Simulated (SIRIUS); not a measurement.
## Energy of KBr along an even scaling of the cell

System: KBr (Fm-3m, 2 atoms in the cell).
Method: Kohn-Sham DFT of a periodic cell, PBEsol, dojo-sr-pbesol-0.4.1-standard, no spin polarisation (SIRIUS 7.10.0).

The 7 runs differ only in the geometry, by an even scaling of the cell at fixed fractional positions. The structure derives from an entry of the Crystallography Open Database.

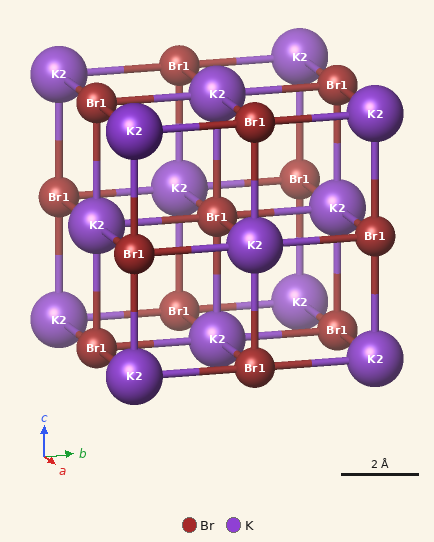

Figure 1. The structure of run 4 (ball-and-stick view of the cell 4 times as large as that of the calculation, set on its symmetry axes, seen slightly off an axis; atoms are numbered from 1 in the order of the input). An atom can appear more than once, as a periodic image.

### Input of run 4
```
{
  "control": {
    "processing_unit": "cpu",
    "verbosity": 2,
    "num_bands_to_print": 15,
    "print_forces": true,
    "print_stress": true
  },
  "parameters": {
    "electronic_structure_method": "pseudopotential",
    "xc_functionals": ["XC_GGA_X_PBE_SOL", "XC_GGA_C_PBE_SOL"],
    "gk_cutoff": 8.7,
    "pw_cutoff": 17.4,
    "ngridk": [7, 7, 7],
    "shiftk": [0, 0, 0],
    "smearing": "fermi_dirac",
    "smearing_width": 0.0018374661,
    "num_bands": 15,
    "num_mag_dims": 0,
    "num_dft_iter": 100,
    "energy_tol": 1e-08,
    "density_tol": 1e-06
  },
  "iterative_solver": {
    "type": "davidson",
    "min_tolerance": 1e-09,
    "tolerance_scale": [0.1, 0.25]
  },
  "mixer": {
    "type": "anderson",
    "beta": 0.7,
    "max_history": 8
  },
  "settings": {
    "tol_ne": 1e-10,
    "pseudo_grid_cutoff": 6.5
  },
  "unit_cell": {
    "lattice_vectors": [
      [0.0, 6.236096211265, 6.236096211265],
      [6.236096211265, 0.0, 6.236096211265],
      [6.236096211265, 6.236096211265, 0.0]
    ],
    "atom_coordinate_units": "lattice",
    "atom_types": ["Br", "K"],
    "atom_files": {
      "Br": "Br.json",
      "K": "K.json"
    },
    "atoms": {
      "Br": [
        [0.5, 0.5, 0.5]
      ],
      "K": [
        [0.0, 0.0, 0.0]
      ]
    }
  }
}
```

Command:
```bash
upf_to_json Br.upf
upf_to_json K.upf
OMP_NUM_THREADS=1 sirius.scf --input=sirius.json --output=out.json --task=0
```

Run 6 differs from it as follows:
```diff
-      [0.0, 6.236096211265, 6.236096211265],
-      [6.236096211265, 0.0, 6.236096211265],
-      [6.236096211265, 6.236096211265, 0.0]
+      [0.0, 6.318159519558, 6.318159519558],
+      [6.318159519558, 0.0, 6.318159519558],
+      [6.318159519558, 6.318159519558, 0.0]
```

### Results, with one run withheld

```csv
run,volume per atom (Å³),"free energy per atom, from the lowest run given (meV)",pressure (GPa),gap on the mesh (eV)
1,33.781,2.58,0.65,4.44
2,34.500,0.50,0.28,4.38
3,35.218,0.00,−0.05,4.33
4,35.937,0.89,−0.34,4.28
5,36.656,3.00,−0.60,4.23
6,37.374,?,?,?
7,38.093,10.37,−1.03,4.15
```

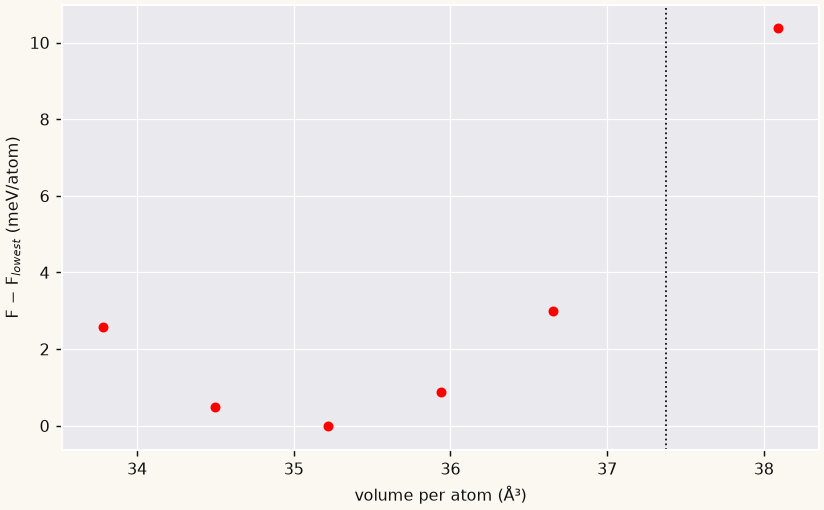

Figure 2. Free energy per atom of the runs given; the dotted line marks run 6.

Estimate the energy of run 6 from the others.

A cubic polynomial in V^(−2/3) (the Birch–Murnaghan form), fitted to the 6 runs given, misses them by under 0.01 meV per atom. With x = V^(−2/3) − 0.09232 Å⁻², it reads F = 0.37563 − 824.78 x + 4.301e+05 x² + 2.3377e+06 x³ (meV per atom). At run 6 it gives 6.20 meV per atom, and the run itself gives 6.20. The slope of the fit gives a pressure −dF/dV of −0.83 GPa there, and the run prints −0.83 GPa. The fit has its minimum at 35.106 Å³ per atom, where V d²F/dV² gives 15.4 GPa: the bulk modulus at this level, since symmetry fixes the shape and the positions. The gap on the mesh goes, without turning, from 4.44 eV in run 1 to 4.15 eV in run 7; run 6 has 4.19 eV. These are gaps of this functional on this mesh, which can miss the band edges; they aren't the measured gap.

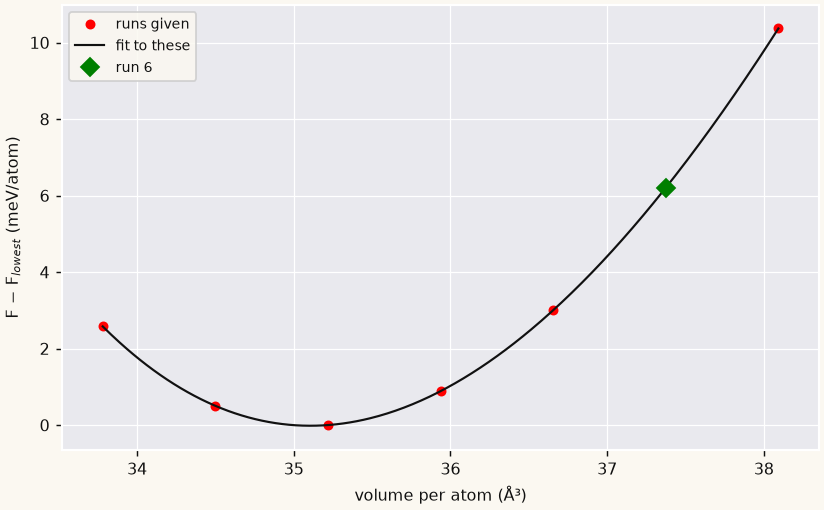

Figure 3. The fit and the withheld run.

### Some lines of the output (run 6)
```
[...]
[find] Total energy                   :     -45.84030484 (Ha),     -91.68060968 (Ry)
[find] Free energy (E-TS)             :     -45.84030484 (Ha),     -91.68060968 (Ry)
[find] band gap (eV)                  :       4.18980710
[find] Efermi                         :       0.10950872
[find] Total energy                   :     -45.84030489 (Ha),     -91.68060977 (Ry)
[find] Free energy (E-TS)             :     -45.84030489 (Ha),     -91.68060977 (Ry)
[find] band gap (eV)                  :       4.18966173
[find] Efermi                         :       0.10951386
[find] Total energy                   :     -45.84030490 (Ha),     -91.68060980 (Ry)
[find] Free energy (E-TS)             :     -45.84030490 (Ha),     -91.68060980 (Ry)
[find] band gap (eV)                  :       4.18972313
[find] Efermi                         :       0.10951782
[find] band gap (eV)                  :       4.18970690
[find] Efermi                         :       0.10951739
```

Timing: 7 timed runs behind this (PBEsol single point; inputs of 2 atoms) took 44 to 51 s of wall time each (median 50 s), on one thread of Arm Neoverse V2. The hosts were shared, so the times are rough.
